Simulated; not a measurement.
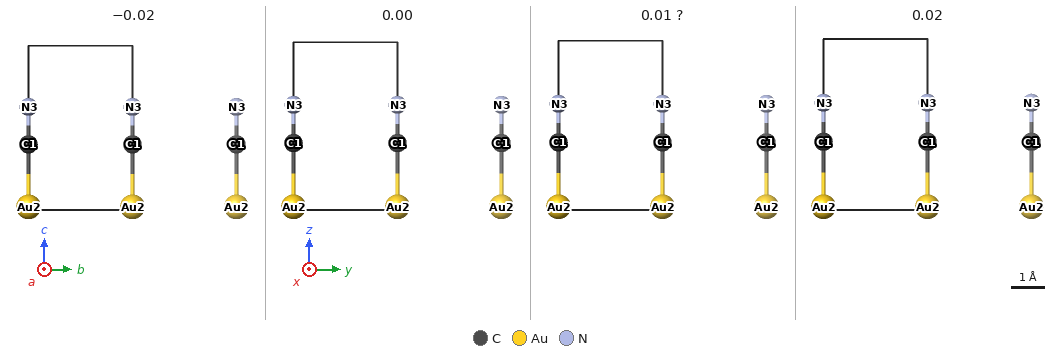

A scan of crystalline AuCN (P6mm): the cell is strained along z alone, with the atoms kept at their fractional coordinates. x, y and z are the Cartesian axes of the input. A ball-and-stick model of the cell of the calculation, repeated 1 × 2 × 1 with one cell outlined, seen along the a axis.

These are results of DFT LDA, scalar-relativistic, plane waves, PAW, not measurements. Set-up: plane-wave cutoff 420 eV; k-point mesh 9 × 9 × 6; occupations gaussian; smearing width 0.05 eV; no spin polarisation. Energies (free energies at the smearing named) are counted from the cell as listed in its source, which wasn't relaxed.

```json
{"strain": "−0.020", "energy change (meV/atom)": "−14.3"}
{"strain": "−0.015", "energy change (meV/atom)": "−14.8"}
{"strain": "−0.010", "energy change (meV/atom)": "−12.5"}
{"strain": "−0.005", "energy change (meV/atom)": "−7.5"}
{"strain": "0.000", "energy change (meV/atom)": "0.0"}
{"strain": "0.005", "energy change (meV/atom)": "10.0"}
{"strain": "0.010", "energy change (meV/atom)": "?"}
{"strain": "0.015", "energy change (meV/atom)": "36.8"}
{"strain": "0.020", "energy change (meV/atom)": "53.5"}
```

One row is withheld. What is its energy?

A straight line between the two neighbours gives 23.4 meV/atom. A cubic through the four nearest rows (0.000, 0.005, 0.015, 0.020) gives, with Lagrange weights, (−0.1667)(0.0) + (0.6667)(10.0) + (0.6667)(36.8) + (−0.1667)(53.5) = 22.3 meV/atom. The calculation gives 22.3 meV/atom, so the cubic is right to the digits shown and the straight line 1.1 meV/atom too high, as the curve bends upwards here.

The whole profile:

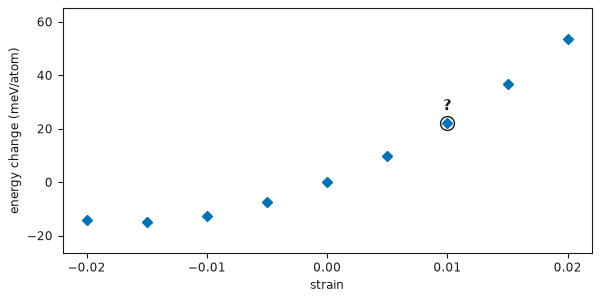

Time and hardware: 9 of the runs behind this (LDA single point; inputs of 3 atoms) took 4 to 4.3 s of wall time each (median 4.2 s), on one thread (processor not recorded). The program was a development build.
